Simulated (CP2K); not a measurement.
# RbCl: 6 runs along one coordinate

System: RbCl (2 atoms in the cell).
Method: Kohn-Sham DFT of a periodic cell, PBE, GTH-PBE with UZH-TZVP basis, no spin polarisation (CP2K 2026.2).

The 6 runs differ only in the geometry, by an even scaling of the cell at fixed fractional positions. The structure derives from a Materials Project entry.

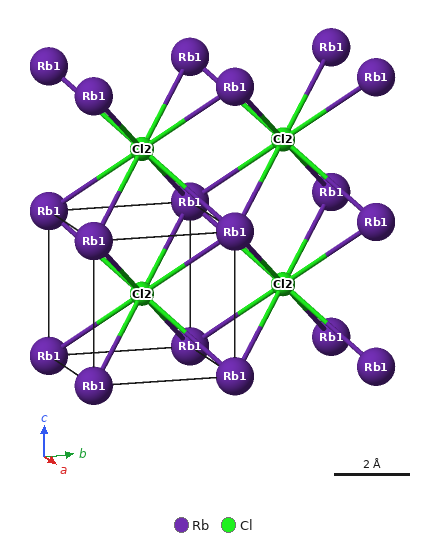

Figure 1. The structure of run 4 (ball-and-stick view of the cell of the calculation, repeated 1 × 2 × 2, seen slightly off an axis; atoms are numbered from 1 in the order of the input).

### Input of run 4
```
&GLOBAL
  PROJECT rbcl_eos
  RUN_TYPE ENERGY_FORCE
  PRINT_LEVEL LOW
&END GLOBAL
&FORCE_EVAL
  METHOD QS
  STRESS_TENSOR ANALYTICAL
  &DFT
    BASIS_SET_FILE_NAME BASIS_MOLOPT_UZH
    POTENTIAL_FILE_NAME POTENTIAL_UZH
    WFN_RESTART_FILE_NAME previous-RESTART.kp
    &MGRID
      CUTOFF 450
      REL_CUTOFF 60
      NGRIDS 5
    &END MGRID
    &QS
      METHOD GPW
      EPS_DEFAULT 1.0E-10
    &END QS
    &KPOINTS
      SCHEME MONKHORST-PACK 7 7 7
      GAMMA_CENTERED T
      SYMMETRY T
      SYMMETRY_BACKEND SPGLIB
    &END KPOINTS
    &SCF
      SCF_GUESS RESTART
      EPS_SCF 1.0E-6
      MAX_SCF 100
      ADDED_MOS 10
      CHOLESKY OFF
      EPS_EIGVAL 1.0E-7
      &DIAGONALIZATION ON
        ALGORITHM STANDARD
      &END DIAGONALIZATION
      &MIXING ON
        METHOD BROYDEN_MIXING
        ALPHA 0.4
        BETA 1.5
        NBUFFER 8
      &END MIXING
      &SMEAR ON
        METHOD FERMI_DIRAC
        ELECTRONIC_TEMPERATURE [K] 580.226
      &END SMEAR
    &END SCF
    &XC
      &XC_FUNCTIONAL PBE
      &END XC_FUNCTIONAL
    &END XC
    &PRINT
      &KPOINTS ON
      &END KPOINTS
      &MULLIKEN ON
        &EACH
          QS_SCF 0
          GEO_OPT 0
          CELL_OPT 0
          MD 0
        &END EACH
        ADD_LAST NUMERIC
      &END MULLIKEN
      &MO ON
        ENERGIES T
        OCCUPATION_NUMBERS T
        &EACH
          QS_SCF 0
          GEO_OPT 0
          CELL_OPT 0
          MD 0
        &END EACH
        ADD_LAST NUMERIC
      &END MO
    &END PRINT
  &END DFT
  &SUBSYS
    &CELL
      ABC 3.9620372995 3.9620372995 3.9620372995
      ALPHA_BETA_GAMMA 90.0000000000 90.0000000000 90.0000000000
      PERIODIC XYZ
    &END CELL
    &COORD
      SCALED
      Rb  0.0000000000 0.0000000000 0.0000000000
      Cl  0.5000000000 0.5000000000 0.5000000000
    &END COORD
    &KIND Rb
      BASIS_SET TZVP-MOLOPT-PBE-GTH-q9
      POTENTIAL GTH-PBE-q9
    &END KIND
    &KIND Cl
      BASIS_SET TZVP-MOLOPT-PBE-GTH-q7
      POTENTIAL GTH-PBE-q7
    &END KIND
    &PRINT
      &ATOMIC_COORDINATES ON
      &END ATOMIC_COORDINATES
      &CELL ON
      &END CELL
      &SYMMETRY ON
      &END SYMMETRY
    &END PRINT
  &END SUBSYS
  &PRINT
    &FORCES ON
    &END FORCES
    &STRESS_TENSOR ON
    &END STRESS_TENSOR
  &END PRINT
&END FORCE_EVAL
```

Command:
```bash
OMP_NUM_THREADS=1 cp2k.psmp -i rbcl_eos.inp -o rbcl_eos.out
```

Run 5 differs from it as follows:
```diff
-      ABC 3.9620372995 3.9620372995 3.9620372995
+      ABC 3.9877655354 3.9877655354 3.9877655354
```

### Results, with one run withheld

```csv
run,volume per atom (Å³),"free energy per atom, from the lowest run given (meV)",pressure (GPa),gap on the mesh (eV)
1,28.658,27.24,2.71,5.27
2,29.268,18.07,2.12,5.17
3,29.878,11.04,1.59,5.06
4,31.098,2.47,0.69,4.88
5,31.707,?,?,?
6,32.317,0.00,−0.02,4.71
```

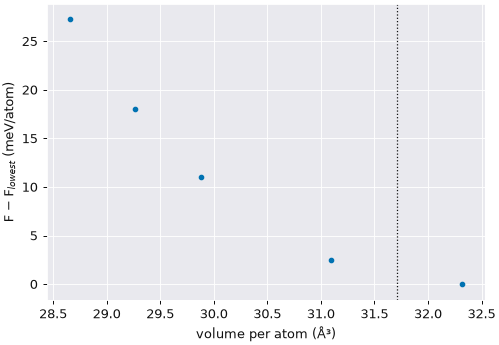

Figure 2. Free energy per atom of the runs given; the dotted line marks run 5.

Estimate the energy of run 5 from the others.

A cubic polynomial in V^(−2/3) (the Birch–Murnaghan form), fitted to the 5 runs given, misses them by under 0.01 meV per atom. With x = V^(−2/3) − 0.10312 Å⁻², it reads F = 8.1165 + 3657.4 x + 4.2e+05 x² + 1.8174e+06 x³ (meV per atom). At run 5 it gives 0.56 meV per atom, and the run itself gives 0.56. The slope of the fit gives a pressure −dF/dV of 0.32 GPa there, and the run prints 0.32 GPa. The fit has its minimum at 32.281 Å³ per atom, where V d²F/dV² gives 17 GPa: the bulk modulus at this level, since symmetry fixes the shape and the positions. The gap on the mesh goes, without turning, from 5.27 eV in run 1 to 4.71 eV in run 6; run 5 has 4.79 eV. These are gaps of this functional on this mesh, which can miss the band edges; they aren't the measured gap.

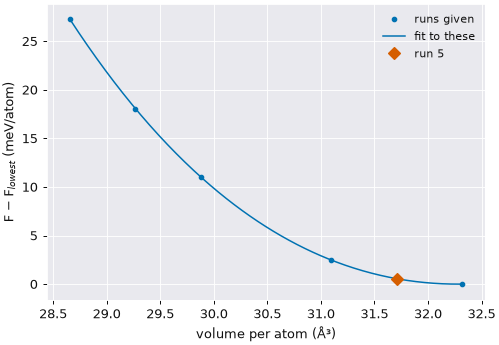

Figure 3. The fit and the withheld run.

### Some lines of the output (run 5)
```
[...]
 CELL| Volume [angstrom^3]:                                            63.414540
 CELL_REF| Volume [angstrom^3]:                                        63.414540
                        Smear method:                                FERMI_DIRAC
  Step     Update method      Time    Convergence         Total energy    Change
  Fermi energy:                                                 0.09393904092810
  Total energy:                                               -39.17461727980434
  Total energy (extrapolated to T->0):                        -39.17461727980434
 MO| E(Fermi):            0.093939 a.u.          2.556211 eV
 MO| Band gap:            0.363974 a.u.          9.904239 eV
 MO| Band gap:            0.317503 a.u.          8.639688 eV
 MO| Band gap:            0.315980 a.u.          8.598242 eV
 MO| Band gap:            0.320436 a.u.          8.719503 eV
```

Time and hardware: 6 timed runs behind this (PBE single point; inputs of 2 atoms) needed 9.6 to 13 s of wall time each (median 11 s), on one thread of Intel Xeon 6975P-C (Granite Rapids). The hosts were shared with other jobs.
